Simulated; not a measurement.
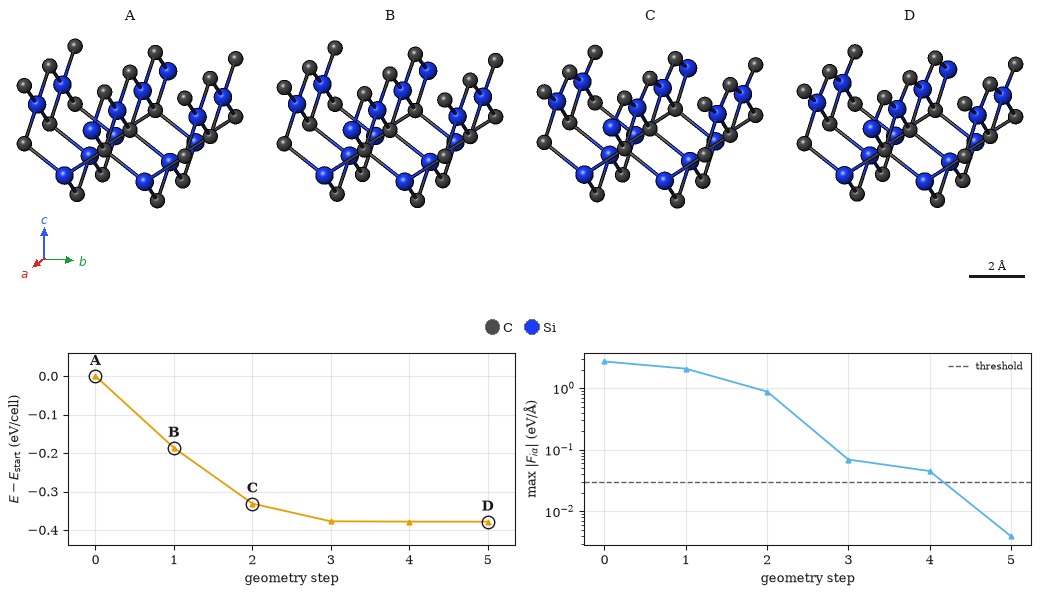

Frames of a constrained relaxation of a slab of composition Si₄C₅ (cut from the F-43m phase), marked on the history of the run. Style: ball-and-stick. Shown: the atoms within 5.0 Å of the atom that moves most (axes of the 2 × 3 repeat of the cell, outlined in the plane, without the vacuum), slightly off an axis.

Case: C put at a top C site. The slab is the (1 0 0) face of SiC with C on it. 4 atoms are held fixed.

All numbers below come from DFT PBEsol, scalar-relativistic, plane waves, PAW.

Input
```yaml
crystal:
  lattice:
    - [3.0806203182, 0.0, 0.0]
    - [0.0, 3.0806203182, 0.0]
    - [0.0, 0.0, 26.6241463104]
  atoms:
    - { symbol: C, position: [0.0, 0.5, 0.3192590629] }
    - { symbol: Si, position: [0.5, 0.5, 0.3601679335] }
    - { symbol: C, position: [0.5, 0.0, 0.4010768042] }
    - { symbol: Si, position: [0.0, 0.0, 0.4419856749] }
    - { symbol: C, position: [0.0, 0.5, 0.4830872637] }
    - { symbol: Si, position: [0.5, 0.5, 0.5238468577] }
    - { symbol: C, position: [0.5, 0.0, 0.564552899] }
    - { symbol: Si, position: [0.0, 0.0, 0.6062020506] }
    - { symbol: C, position: [0.5, 0.0, 0.6467667316], spin: 2.0 }
basis:
  ecutwfc: 420
kpoints:
  mp_grid: { grid: [9, 9, 1] }
hamiltonian:
  xc: pbesol
scf:
  occupations: { method: gaussian, width: 0.05 }
output:
  forces: true
  eigenvalues: true
  populations: true
  write_density: true
  write_potential: true
  elf: true
  volumetric_format: npy
magnetization:
  spin_polarized: true
relax:
  adjacent_minimum: "off"
  f_tol: 0.03
  max_steps: 70
  constraints: [{ sites: [0, 1, 2, 3] }]
efield:
  axis: 3
  dipole_correction: true
  ramp_width: 0.04
```

Run as
```bash
dft run input.yaml --threads 2 --pin off --max-ram 5120MiB --backend cpu --events-out ev --progress --plain --runs-dir out
```

Q: What happens along the run?

A: The largest move is that of C9, 0.21 Å along the normal (−c). Largest moves by element: C 0.21 Å, Si 0.06 Å. The lattice vectors keep their values. Near-neighbour distances that change, for instance: Si8–C9 1.881 → 1.738 Å, C7–Si8 1.898 → 1.934 Å. Bond angles that change, for instance: C9–Si8–C9 109.9° → 124.8°, Si8–C9–Si8 109.9° → 124.8°, C7–Si8–C9 179.3° → 170.4°. After 5 geometry steps the energy has fallen by 0.378 eV per cell of the calculation. Largest force component left free by the constraints: 2.7 eV/Å at the start, 0.0039 eV/Å at the end. The run may lie on a higher electronic state than the lowest, so the end point isn't shown to be the ground-state structure. From step 0 to 1: C9 moves most (0.07 Å), energy −0.186 eV per cell of the calculation. From step 1 to 2: C9 moves most (0.17 Å), energy −0.145 eV per cell of the calculation. From step 2 to 5: Si8 moves most (0.05 Å), energy −47.0 meV per cell of the calculation.

```
step  E − E(0), meV/atom  largest force component, eV/Å
   0                0.00                         2.7090
   1              -20.72                         2.0720
   2              -36.80                         0.8810
   3              -41.93                         0.0693
   4              -42.01                         0.0451
   5              -42.03                         0.0039
```

Limits of the set-up: the periodic images lie only 3.1 Å apart, so the values are limited by the cell's size.

Time and hardware: the PBEsol relaxation behind this (9 atoms in its input) took 2.3 min of wall time on 2 threads of Intel Xeon 6975P-C (Granite Rapids), with a peak memory of 1 GiB. The host was shared with other jobs. The program was a development build.
